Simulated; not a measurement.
```
Ti Ag
1.0
     2.93846    0.00000    0.00000
    -1.46923    2.54478    0.00000
     0.00000    0.00000   18.87303
Ti Ag
4 4
Direct
  0.66667 0.33333 0.02985
  0.33333 0.66667 0.14791
  0.66667 0.33333 0.27546
  0.33333 0.66667 0.39352
  0.66667 0.33333 0.51934
  0.33333 0.66667 0.64806
  0.66667 0.33333 0.77531
  0.33333 0.66667 0.90403
```

Computed without spin polarisation.

These are results of an electronic-structure code, DFT PBE, scalar-relativistic, plane waves, PAW, not measurements.

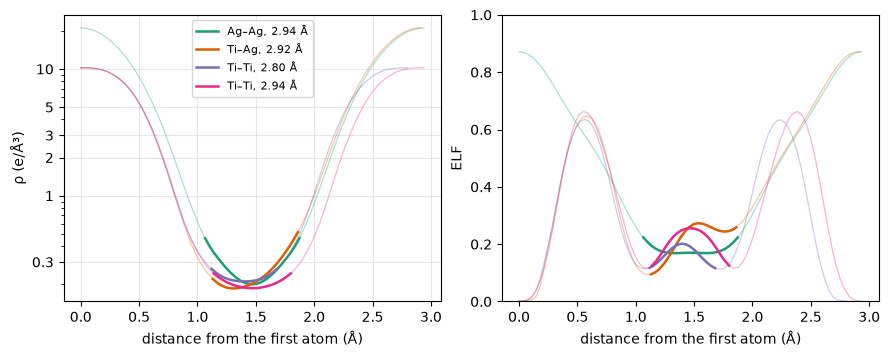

TiAg (interface cell). Valence electron density and ELF along straight lines between neighbouring atoms. Thin, pale parts lie inside the atomic spheres.

Core electrons are frozen (PAW), and the valence fields are smoothed inside the atomic spheres.

Q: What can be read from the curves?

A: Ag–Ag (2.94 Å): the density is about 0.2 e/Å³ at the midpoint; the ELF is about 0.15 at the midpoint; no shared electron pair shows on this line.
Ti–Ag (2.92 Å): the density is about 0.2 e/Å³ at the midpoint; the ELF is about 0.25 at the midpoint; no shared electron pair shows on this line.
Ti–Ti (2.80 Å): ρ at the midpoint is about 0.21 e/Å³; the ELF is about 0.20 at the midpoint: no localised pair shows between them.
Ti–Ti (2.94 Å): ρ is about 0.19 e/Å³ halfway; the ELF is about 0.25 at the midpoint; no shared electron pair shows on this line.

Timing: the PBE cell relaxation behind this (8 atoms in its input) took 65 s of wall time on one thread of Intel Xeon 6975P-C (Granite Rapids), with a peak memory of 0.67 GiB. Launch command: `dft run input.yaml --threads 1 --pin off --max-ram 2560MiB --backend cpu --events-out ev --progress --plain --runs-dir out`. The host was shared, and the program was a development build.
